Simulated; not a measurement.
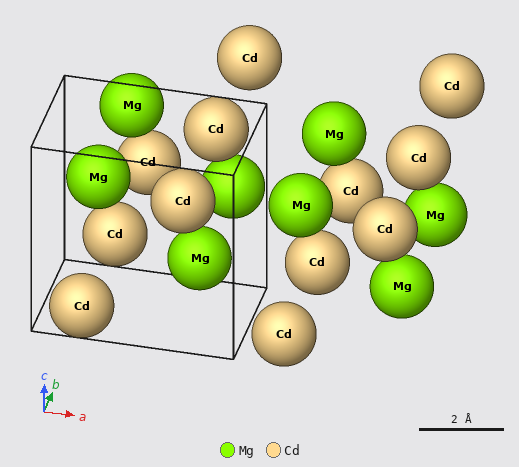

Crystalline MgCd (built on the database_51 type), before the relaxation. Style: spheres-only. Shown: the cell of the calculation, repeated 2 × 2 × 1 with one cell outlined, from a free direction.

Case: structure reported for this formula (Pmma, No. 51).

These are results of DFT PBE, scalar-relativistic, plane waves, PAW, not measurements.

The input:
```yaml
crystal:
  lattice:
    - [5.0051, 0.0, 0.0]
    - [0.0, 3.2271, 0.0]
    - [0.0, 0.0, 5.277]
  atoms:
    - { symbol: Mg, position: [0.25, 0.5, 0.682] }
    - { symbol: Mg, position: [0.75, 0.5, 0.318] }
    - { symbol: Cd, position: [0.25, 0.0, 0.177] }
    - { symbol: Cd, position: [0.75, 0.0, 0.823] }
basis:
  ecutwfc: 420
kpoints:
  mp_grid: { grid: [10, 14, 10] }
hamiltonian:
  xc: pbe
scf:
  occupations: { method: gaussian, width: 0.1 }
output:
  forces: true
  stress: true
  eigenvalues: true
relax:
  adjacent_minimum: "off"
  f_tol: 0.01
  max_steps: 80
  cell: { stress_tol: 0.05 }
```

Command:
```bash
dft run input.yaml --threads 1 --pin off --max-ram 2560MiB --backend cpu --events-out ev --progress --plain --runs-dir out
```

Predict the outcome.

The largest moves relative to the cell, 0.029 Å, are those of Cd3 and Cd4. Cd4 goes along −c. Largest moves by element: Cd 0.029 Å, Mg 0.009 Å. The volume changes by +1.3 %, with a 5.005 → 5.052 Å (+0.9 %), b 3.227 → 3.228 Å (0.0 %), c 5.277 → 5.298 Å (+0.4 %). Near-neighbour distances that change, for instance: Cd3–Cd4 3.123 → 3.181 Å, Mg1–Mg2 3.155 → 3.190 Å, Mg1–Cd3 3.070 → 3.096 Å, Mg1–Cd4 3.069 → 3.080 Å. The space group stays Pmma (No. 51). After 3 accepted moves (4 points after the start) the energy has fallen by 1.2 meV per atom. Largest force component: 0.081 eV/Å at the start, 0.0022 eV/Å at the end. The pressure goes from 0.64 to 0.02 GPa. At 1 point the geometry stayed and the basis and grid were re-selected for the new cell (energy shift of 0.1 meV per atom at most each time).

Step by step:

```
step  E − E(0), meV/atom  largest force component, eV/Å  pressure, GPa  volume, Å³/atom                      note
   0                0.00                         0.0809           0.64           21.308                          
   1               -1.03                         0.0168          -0.03           21.623                          
   2               -1.10                         0.0039          -0.02           21.617                          
   3               -1.13                         0.0022           0.02           21.596                          
   4               -1.18                         0.0022           0.02           21.596  same geometry, new basis
```

After the run, drawn alike:

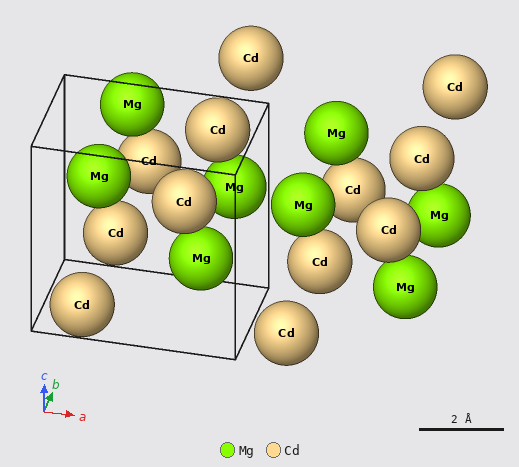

Run time: the PBE cell relaxation behind this (4 atoms in its input) needed 3.3 min of wall time on one thread of Arm Neoverse V1, with a peak memory of 0.8 GiB. The host was shared, so the time is rough. The program was a development build.
